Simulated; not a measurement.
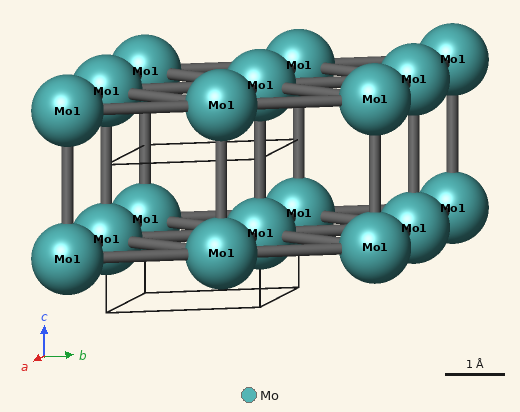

Reference structure: a symmetric starting cell of Mo. The picture is a ball-and-stick view of the cell of the calculation, repeated 2 × 2 × 2 with one cell outlined, seen slightly off an axis.

Level of theory: DFT PBE, scalar-relativistic, plane waves, PAW. Set-up: plane-wave cutoff 420 eV; k-point mesh 18 × 18 × 16; occupations gaussian; smearing width 0.1 eV; no spin polarisation.

Change: The cell is strained by −9.7 % along c and −0.7 % across it (volume −10.9 %), the atoms keeping their fractional coordinates. No relaxation follows. The starting cell wasn't computed here and needn't be at equilibrium, so the pressure needn't be due to the change alone.

Input
```yaml
crystal:
  lattice:
    - [2.7167447959, 0.0, 0.0]
    - [-1.3583723979, 2.3527700088, 0.0]
    - [0.0, 0.0, 2.3076858974]
  atoms:
    - { symbol: Mo, position: [0.0, 0.0, 0.5] }
basis:
  ecutwfc: 420
kpoints:
  mp_grid: { grid: [18, 18, 16] }
hamiltonian:
  xc: pbe
scf:
  occupations: { method: gaussian, width: 0.1 }
output:
  forces: true
  stress: true
  eigenvalues: true
```

Launched with:
```bash
dft run input.yaml --threads 1 --pin off --max-ram 1331MiB --backend cpu --events-out ev --progress --plain --runs-dir out
```

> What is the effect?

The pressure is 37.6 GPa (not all of it need come from the change, since the unchanged cell can be under pressure at this level too). The principal stresses (compression positive) are 58.3 GPa along c and 27.3 GPa across it. All forces vanish by symmetry. Near-neighbour distances before and after: Mo–Mo 2.555 → 2.308 Å, Mo–Mo 2.736 → 2.717 Å. The space group stays P6/mmm (No. 191).

The changed structure in the same view:

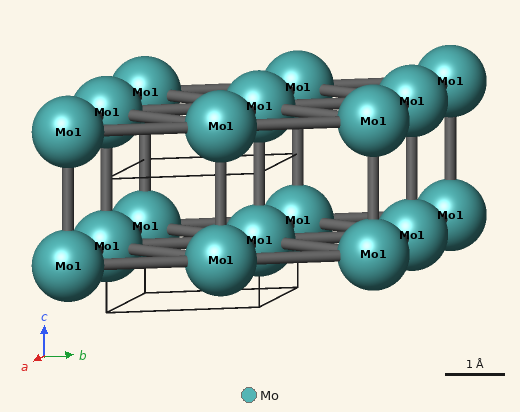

Time and hardware: the PBE single point behind this needed 5.2 s of wall time on one thread (processor not recorded). The program was a development build.
